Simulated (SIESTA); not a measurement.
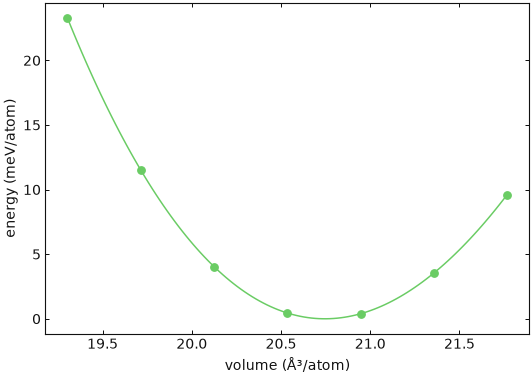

The plot gives the computed energy against volume for GeS, space group Pnma (No. 62).

The given structure:
```cif
data_structure
_symmetry_space_group_name_H-M 'P 1'
_symmetry_Int_Tables_number 1
_cell_length_a 10.4810
_cell_length_b 3.6460
_cell_length_c 4.2990
_cell_angle_alpha 90.000
_cell_angle_beta 90.000
_cell_angle_gamma 90.000
_cell_volume 164.28
loop_
_atom_site_label
_atom_site_type_symbol
_atom_site_fract_x
_atom_site_fract_y
_atom_site_fract_z
_atom_site_occupancy
Ge1 Ge 0.87790 0.75000 0.87230 1
Ge2 Ge 0.62210 0.25000 0.37230 1
Ge3 Ge 0.37790 0.75000 0.62770 1
Ge4 Ge 0.12210 0.25000 0.12770 1
S1 S 0.15050 0.75000 0.49770 1
S2 S 0.34950 0.25000 0.99770 1
S3 S 0.65050 0.75000 0.00230 1
S4 S 0.84950 0.25000 0.50230 1
```

Computed with SIESTA 5.4.2: DFT in numerical atomic orbitals with pseudopotentials, no spin polarisation; energies at scaled volumes of the given cell, shape and fractions fixed, counted from the fit's minimum, third-order Birch-Murnaghan fit. Level: PBEsol.

```tsv
setting	value
k mesh	2×5×4
occupations	Fermi–Dirac
smearing width	0.05 eV
potentials	PseudoDojo 0.4 standard, converted to PSML, two zetas on semicore shells
program settings	basis DZP, mesh cutoff 800 Ry
```

From this curve and the settings, what does the calculation give for the pressure at the same points?

The pressure falls from 5.52 GPa at volume 19.30 Å³/atom to −2.89 GPa at 21.77 Å³/atom, and changes sign near 20.75 Å³/atom.

| volume (Å³/atom) | pressure (GPa) |
| --- | --- |
| 19.30 | 5.52 |
| 19.71 | 3.74 |
| 20.12 | 2.14 |
| 20.54 | 0.69 |
| 20.95 | −0.61 |
| 21.36 | −1.81 |
| 21.77 | −2.89 |

Limits of the calculation: mulliken charges of long orbitals; the atomic fractions, and in a volume scan the shape, are frozen while scaling, which makes layered, chain and framework solids too stiff.

The PBEsol equation of state behind this (8 atoms in its input) took 21 min on one thread of Arm Neoverse V1. The host was shared with other jobs.
